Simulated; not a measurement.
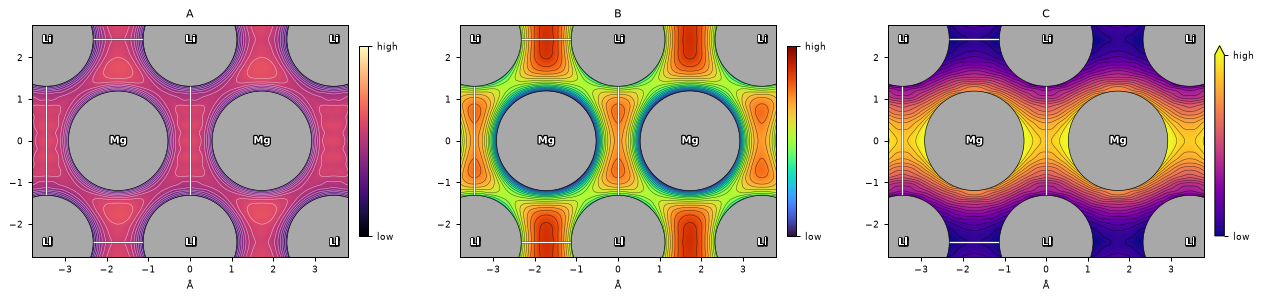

LiMg: 3 fields on the (010) plane of the conventional cell, with unlabelled colour scales. Grey discs cover the atomic cores.

Space group Cmmm; a cell that goes back to a database of computed crystals (as listed there, or changed since), not necessarily the ambient phase; computed without spin polarisation.

Theory: DFT PBEsol, scalar-relativistic, plane waves, PAW.

Question: Match the panels to the quantities (electron localisation function, electrostatic potential energy of an electron and valence pseudo-density).

Answer: Panel A: electron localisation function. Panel B: electrostatic potential energy of an electron (low next to the atoms, rising into the space between them). Panel C: valence pseudo-density. From the grid: Li–Mg (2.98 Å): the density is about 0.08 e/Å³ at the midpoint, with its minimum of 0.06 e/Å³ about 1.0 Å from Li; the ELF reaches about 0.50 near the midpoint.

Cost: the PBEsol cell relaxation behind this (2 atoms in its input) took 20 s of wall time on one thread of Arm Neoverse V2, with a peak memory of 0.44 GiB. The host was shared, so the time is rough. The program was a development build.
